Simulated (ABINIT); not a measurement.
Geometry relaxation of CuAu (part 4 of 4)

The same run, continued: CuAu (R-3m, 2 atoms in the cell); Kohn-Sham DFT of a periodic cell, PBEsol, JTH PAW PBE v2.0, no spin polarisation (ABINIT 10.8.3); cutoff 707.5 eV, 9×9×9 k-mesh, fermi-dirac of 0.05 eV. The structure derives from a Materials Project entry.

Geometry of the input (Å; fractional positions):
```
1.4431  0.8331  4.2562
-1.4431  0.8331  4.2562
0.0000  -1.6663  4.2562
Au 0.0000  0.0000  0.0000
Cu 0.5000  0.5000  0.5000
```

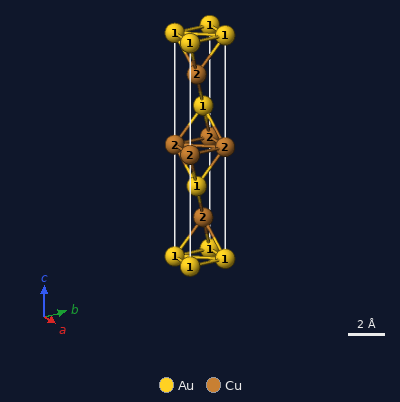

Fig. 1: The structure as given in the input (ball-and-stick view of the cell 3 times as large as that of the calculation, set on its symmetry axes, seen slightly off an axis; atoms are numbered from 1 in the order of the input). An atom can appear more than once, as a periodic image.

Summary:

```csv
quantity,value
outcome,converged
space group (tolerance 0.01 Å),R-3m (166)
electrons treated,30
free energy,−6314.4041 eV
Fermi energy,7.444 eV
gap on the k-point mesh,none (metallic)
pressure,−0.04 GPa
final volume,29.09 Å³
largest force (length of the vector) at the end,under 0.001 eV/Å
final cell,"a = 4.589 Å, b = 4.589 Å, c = 4.589 Å, α = 35.48°, β = 35.48°, γ = 35.48°"
hardware,"1 thread of Arm Neoverse V2, 24 GiB of memory available, shared host"
wall time,33 min
peak memory,0.28 GiB
```

Remarks:

Spin–orbit coupling is left out, which matters for Au.
